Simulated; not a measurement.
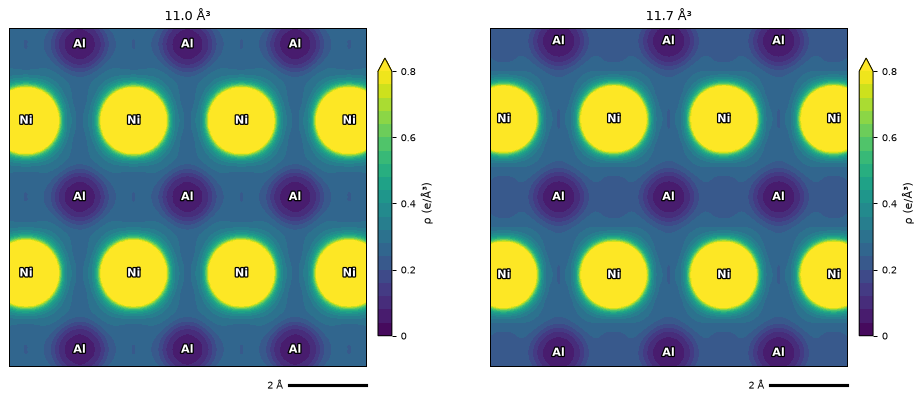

AlNi. The valence electron density of cells scaled evenly to different volumes (given per atom above each panel), on the (101) plane of each (indices in the axes of the cell below), at one length scale and on one colour scale.

A structure from a database of computed crystals, not necessarily the ambient phase; computed without spin polarisation.

Level of theory: DFT PBEsol, scalar-relativistic, plane waves, PAW.

The largest cell:

```xyz
2
Lattice="2.0213 -2.0213 0.0000 2.0213 2.0213 0.0000 0.0000 0.0000 2.8694" Properties=species:S:1:pos:R:3 pbc="T T T"
Al    0.0000    0.0000    0.0000
Ni    2.0213    0.0000    1.4347
```

| volume (Å³/atom) | Al–Ni contact in the plane (Å) | ρ at its midpoint (e/Å³) | pressure (GPa) | 
| --- | --- | --- | --- |
| 11.02 | 2.428 | 0.333 | 12.3 | 
| 11.37 | 2.454 | ? | ? | 
| 11.72 | 2.479 | 0.307 | 0.0 | 

Question: Estimate the missing row, and compare with the calculation.

Answer: Over the known rows ln ρ falls by 1.59 per Å of Al–Ni distance (the line through the two), which gives 0.319 e/Å³ at 2.454 Å; the calculation gives 0.320 e/Å³. For the pressure, a straight line in volume between the neighbouring rows gives 6.2 GPa; the calculation gives 5.6, lower because pressure rises ever faster on compression.

Wall times with 2 atoms in the input: PBEsol fixed-volume relaxation (2 runs), 63 to 68 s each on one thread of Intel Xeon at 2.5 GHz (Skylake/Cascade Lake); PBEsol cell relaxation, 1.9 min on one thread of Intel Xeon Platinum 8259CL (Skylake/Cascade Lake). The times give a sense of scale, and aren't a controlled comparison. The hosts were shared, so the times are rough. The program was a development build.
